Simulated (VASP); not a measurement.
# Energy of BaZn2As2 along an even scaling of the cell

System: BaZn2As2 (I4/mmm, 5 atoms in the cell).
Method: Kohn-Sham DFT of a periodic cell, PBEsol, VASP PAW PBE potentials, recommended, no spin polarisation (VASP 6.6.1).

The 7 runs differ only in the geometry, by an even scaling of the cell at fixed fractional positions. The structure derives from a Materials Project entry.

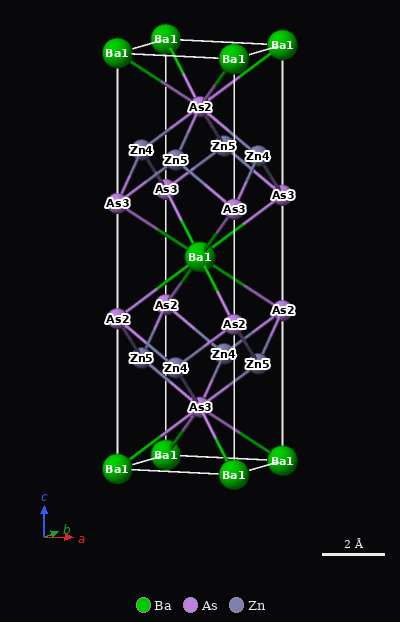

Figure 1. The structure of run 4 (ball-and-stick view of the cell 2 times as large as that of the calculation, set on its symmetry axes, seen slightly off an axis; atoms are numbered from 1 in the order of the input).

**INCAR of run 4**
```
PREC = Accurate
ENCUT = 520
EDIFF = 1E-7
ISMEAR = -1
SIGMA = 0.05
LREAL = F
LASPH = T
NELM = 60
ALGO = Normal
ISIF = 2
LWAVE = F
LCHARG = F
GGA = PS
NBANDS = 30
KPAR = 2
```

**KPOINTS of run 4**
```
Automatic mesh
0
Gamma
  9 9 9
```

**POSCAR of run 4**
```
BaZn2As2
1.0
   -2.0537858606      2.0537858606      6.8109733398
    2.0537858606     -2.0537858606      6.8109733398
    2.0537858606      2.0537858606     -6.8109733398
Ba As Zn
1 2 2
Direct
    0.0000000000      0.0000000000      0.0000000000
    0.3613891200      0.3613891200      0.0000000000
    0.6386108800      0.6386108800      0.0000000000
    0.2500000000      0.7500000000      0.5000000000
    0.7500000000      0.2500000000      0.5000000000
```

Command:
```bash
cat potpaw_PBE.64/Ba_sv/POTCAR potpaw_PBE.64/As/POTCAR potpaw_PBE.64/Zn/POTCAR > POTCAR
mpirun -np 2 vasp_std > vasp.out
```

Lattice vectors (Å) and fractional positions of run 4:
```
  -2.053786    2.053786    6.810973
   2.053786   -2.053786    6.810973
   2.053786    2.053786   -6.810973
Ba  0.000000  0.000000  0.000000
As  0.361389  0.361389  0.000000
As  0.638611  0.638611 -0.000000
Zn  0.250000  0.750000  0.500000
Zn  0.750000  0.250000  0.500000
```

Run 2 differs from it as follows:
```diff
-   -2.0537858606      2.0537858606      6.8109733398
-    2.0537858606     -2.0537858606      6.8109733398
-    2.0537858606      2.0537858606     -6.8109733398
+   -2.0260285950      2.0260285950      6.7189218754
+    2.0260285950     -2.0260285950      6.7189218754
+    2.0260285950      2.0260285950     -6.7189218754
```

**Results, with one run withheld**

| run | volume per atom (Å³) | free energy per atom, from the lowest run given (meV) | pressure (GPa) |
| --- | --- | --- | --- |
| 1 | 21.604 | 10.02 | 3.27 |
| 2 | 22.064 | ? | ? |
| 3 | 22.523 | 0.00 | 0.33 |
| 4 | 22.983 | 0.85 | −0.91 |
| 5 | 23.443 | 5.06 | −2.02 |
| 6 | 23.902 | 12.28 | −3.01 |
| 7 | 24.362 | 22.19 | −3.89 |

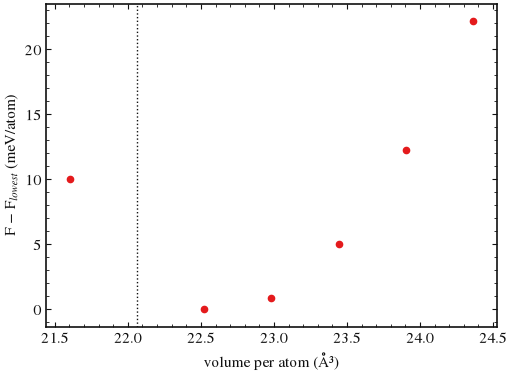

Figure 2. Free energy per atom of the runs given; the dotted line marks run 2.

Estimate the energy of run 2 from the others.

A cubic polynomial in V^(−2/3) (the Birch–Murnaghan form), fitted to the 6 runs given, misses them by at most 0.01 meV per atom. With x = V^(−2/3) − 0.12327 Å⁻², it reads F = 1.6576 − 2125.5 x + 6.314e+05 x² + 1.2796e+06 x³ (meV per atom). At run 2 it gives 2.90 meV per atom, and the run itself gives 2.90. The slope of the fit gives a pressure −dF/dV of 1.72 GPa there, and the run prints 1.72 GPa. The fit has its minimum at 22.642 Å³ per atom, where V d²F/dV² gives 62.6 GPa. Cell shape and fractional positions are held, so this is the stiffness under even scaling; the relaxed bulk modulus wasn't computed.

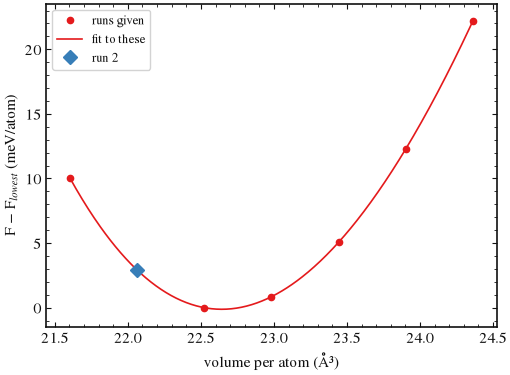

Figure 3. The fit and the withheld run.

**OSZICAR and lines of OUTCAR (run 2)**
```
N       E                     dE             d eps       ncg     rms          rms(c)
DAV:   1     0.308922485728E+03    0.30892E+03   -0.19902E+04  4500   0.161E+03
DAV:   2     0.108951808998E+02   -0.29803E+03   -0.28536E+03  4580   0.356E+02
DAV:   3    -0.190532484554E+02   -0.29948E+02   -0.29431E+02  5334   0.117E+02
DAV:   4    -0.199866604927E+02   -0.93341E+00   -0.92924E+00  6094   0.173E+01
DAV:   5    -0.200052028522E+02   -0.18542E-01   -0.18536E-01  5550   0.237E+00    0.742E+00
DAV:   6    -0.187562358397E+02    0.12490E+01   -0.53033E+00  5896   0.465E+01    0.605E+00
DAV:   7    -0.187353924764E+02    0.20843E-01   -0.13552E+00  5186   0.913E+00    0.298E+00
DAV:   8    -0.187249403743E+02    0.10452E-01   -0.48472E-02  6372   0.182E+00    0.821E-01
DAV:   9    -0.187228640748E+02    0.20763E-02   -0.62549E-03  5418   0.133E+00    0.989E-02
DAV:  10    -0.187228712537E+02   -0.71789E-05   -0.97035E-04  5266   0.237E-01    0.540E-02
DAV:  11    -0.187229127366E+02   -0.41483E-04   -0.15268E-04  5850   0.111E-01    0.222E-02
DAV:  12    -0.187229123409E+02    0.39570E-06   -0.24715E-05  5500   0.676E-02    0.908E-03
DAV:  13    -0.187229119846E+02    0.35627E-06   -0.36559E-06  6112   0.170E-02    0.310E-03
DAV:  14    -0.187229118974E+02    0.87181E-07   -0.53146E-07  5244   0.511E-03
   1 F= -.18722912E+02 E0= -.18721577E+02  d E =-.266967E-02
[... from OUTCAR:]
  free energy    TOTEN  =       -18.72291190 eV
  energy without entropy =      -18.72024223  energy(sigma->0) =      -18.72157706
 E-fermi :   3.9341     XC(G=0): -10.2400     alpha+bet : -9.9203
  free  energy   TOTEN  =       -18.7229118974 eV
  energy  without entropy=      -18.7202422301  energy(sigma->0) =      -18.72157706
```

Wall time of the runs with 5 atoms in the input: PBEsol equation of state (6 runs), 3.1 to 3.5 min each; PBEsol single point, 3.6 min. They ran on 2 MPI ranks of AMD EPYC 9R45 (Zen 5). The times give a sense of scale, and aren't a controlled comparison. The hosts were shared, so the times are rough.
